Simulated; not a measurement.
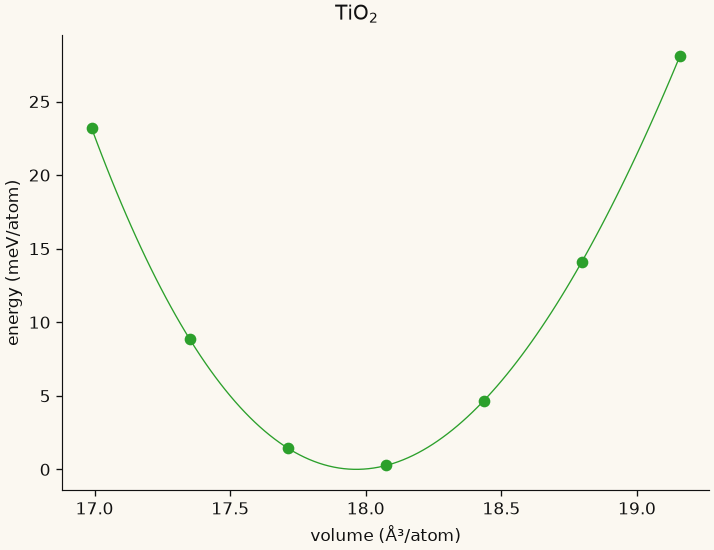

The plot gives the computed energy against volume for TiO₂, space group R-3m (No. 166).

Structure:
```yaml
crystal:
  lattice:
    - [1.49733, 0.86448, 6.98154]
    - [-1.49733, 0.86448, 6.98154]
    - [0.00000, -1.72897, 6.98154]
  atoms:
    - { symbol: Ti, position: [0.00000, 0.00000, 0.00000] }
    - { symbol: O, position: [0.37953, 0.37953, 0.37953] }
    - { symbol: O, position: [0.62047, 0.62047, 0.62047] }
```

Method: plane-wave DFT, no spin polarisation; energies at scaled volumes of the given cell, shape and fractions fixed, counted from the fit's minimum, third-order Birch-Murnaghan fit. Level: PBE.

k mesh 10×10×10; occupations Fermi–Dirac; smearing width 0.05 eV; potentials built-in PAW; wave cutoff 420 eV; density cutoff 1680 eV.

From this curve and the settings, what does the calculation give for the pressure at the same points?

The pressure falls from 7.99 GPa at volume 16.99 Å³/atom to −7.12 GPa at 19.16 Å³/atom, and changes sign near 17.97 Å³/atom.

```csv
volume (Å³/atom),pressure (GPa)
16.99,7.99
17.35,4.76
17.71,1.85
18.07,-0.76
18.44,-3.11
18.80,-5.22
19.16,-7.12
```

Caveats: the atomic fractions, and in a volume scan the shape, are frozen while scaling, which makes layered, chain and framework solids too stiff.

The PBE equation of state behind this (3 atoms in its input) took 22 s of wall time on 2 threads of Arm Neoverse V1. The host was shared, so the time is rough. The program was a development build.
